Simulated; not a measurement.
The coordinates of a crystal:

```
Y As
1.0
     5.82498    0.00000    0.00000
     0.00000    5.82498    0.00000
     0.00000    0.00000    5.82498
Y As
4 4
Direct
  0.00000 0.00000 0.00000
  0.00000 0.50000 0.50000
  0.50000 0.00000 0.50000
  0.50000 0.50000 0.00000
  0.50000 0.00000 0.00000
  0.50000 0.50000 0.50000
  0.00000 0.00000 0.50000
  0.00000 0.50000 0.00000
```

> Summarise the structure in words.

The structure is one of YAs. It belongs to space group Fm-3m (No. 225) and has a face-centred cubic lattice. This arrangement goes by the name rock salt (NaCl type). One cell contains 4 Y, 4 As, 8 atoms in all. The polyhedra are YAs6 octahedra; they share corners and edges. Y is coordinated by six As in an octahedral arrangement at 2.91 Å. Each As atom has six Y in an octahedral arrangement at 2.91 Å around it. The bonds build a three-dimensional framework.

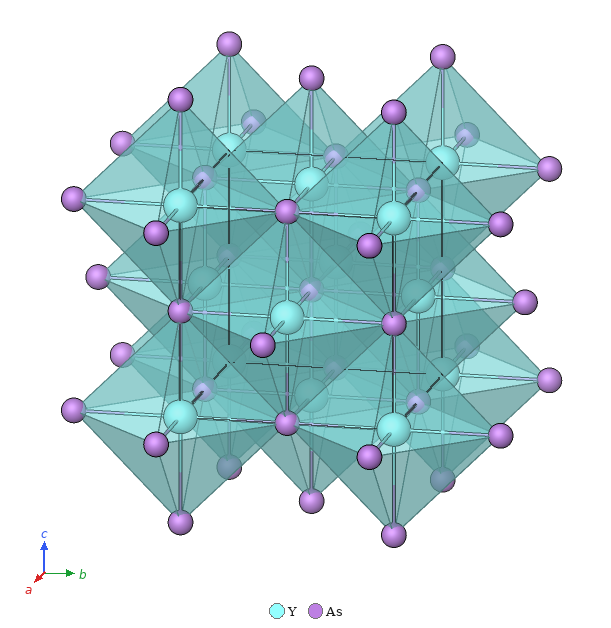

The image is a polyhedral drawing of a crystal, viewed slightly off an axis. The wireframe shows the conventional unit cell. A few atoms beyond the faces are included.

The structure was taken from a structure as deposited in the Crystallography Open Database. The picture shows the end point of a geometry optimisation with DFT r2SCAN, scalar-relativistic, plane waves, PAW.

Time and hardware: the r2SCAN cell relaxation behind this (2 atoms in its input) took 30 s (wall time) on one thread (processor not recorded). The program was a development build.
